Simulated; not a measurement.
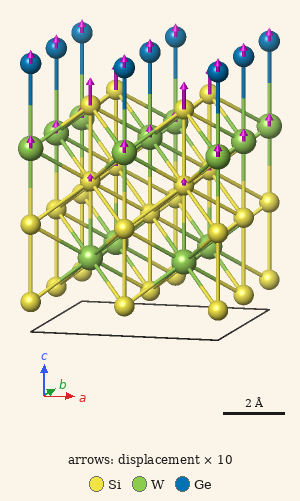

A constrained relaxation of a slab of composition Si4GeW2 (cut from the I4/mmm phase). The starting structure is drawn; purple arrows show the displacements, 10 times their true length.

Style: ball-and-stick. Shown: the 2 × 2 repeat of the cell, outlined in the plane, without the vacuum, slightly off an axis.

Case: Ge put at a top W site. The slab is the (0 0 1) face of Si2W with Ge on it. 3 atoms are held fixed.

Method: DFT PBEsol, scalar-relativistic, plane waves, PAW.

Input file:
```yaml
crystal:
  lattice:
    - [3.2024995627, 0.0, 0.0]
    - [0.0, 3.2024995627, 0.0]
    - [0.0, 0.0, 25.4948902235]
  atoms:
    - { symbol: Si, position: [0.0, 0.0, 0.3334001412] }
    - { symbol: W, position: [0.5, 0.5, 0.3841362679] }
    - { symbol: Si, position: [0.0, 0.0, 0.4348723945] }
    - { symbol: Si, position: [0.5, 0.5, 0.4844341096] }
    - { symbol: W, position: [0.0, 0.0, 0.534859118] }
    - { symbol: Si, position: [0.5, 0.5, 0.5841633353] }
    - { symbol: Ge, position: [0.0, 0.0, 0.646136538] }
basis:
  ecutwfc: 420
kpoints:
  mp_grid: { grid: [9, 9, 1] }
hamiltonian:
  xc: pbesol
scf:
  occupations: { method: gaussian, width: 0.1 }
output:
  forces: true
  eigenvalues: true
  write_density: true
  write_potential: true
  elf: true
  volumetric_format: npy
relax:
  adjacent_minimum: "off"
  f_tol: 0.03
  max_steps: 70
  constraints: [{ sites: [0, 1, 2] }]
efield:
  axis: 3
  dipole_correction: true
  ramp_width: 0.04
```

Command:
```bash
dft run input.yaml --threads 1 --pin off --max-ram 2560MiB --backend cpu --events-out ev --progress --plain --runs-dir out
```

### Atoms of which element are displaced furthest, and by how much?

Silicon: up to 0.094 Å, against 0.046 Å for germanium.

### Describe the change and its energy.

The largest move is that of Si6, 0.094 Å along the normal (+c). By element the largest moves are Si 0.094 Å, Ge 0.046 Å, W 0.045 Å. The cell stays as it was. Among the contacts that change: Si4–Si6 2.543 → 2.610 Å, Si3–W5 2.549 → 2.594 Å, W2–Si4 2.557 → 2.583 Å, W5–Si6 2.590 → 2.614 Å. After 3 geometry steps the energy has fallen by 25.0 meV per cell of the calculation. Largest force component left free by the constraints: 0.59 eV/Å at the start, 0.0094 eV/Å at the end.

Limits of the set-up: the periodic images lie only 3.2 Å apart, so the values are limited by the cell's size.

Time and hardware: the PBEsol relaxation behind this (7 atoms in its input) took 88 s (wall time) on one thread of AMD EPYC 7R43 (Zen 3), with a peak memory of 0.53 GiB. The host was shared with other jobs. The program was a development build.
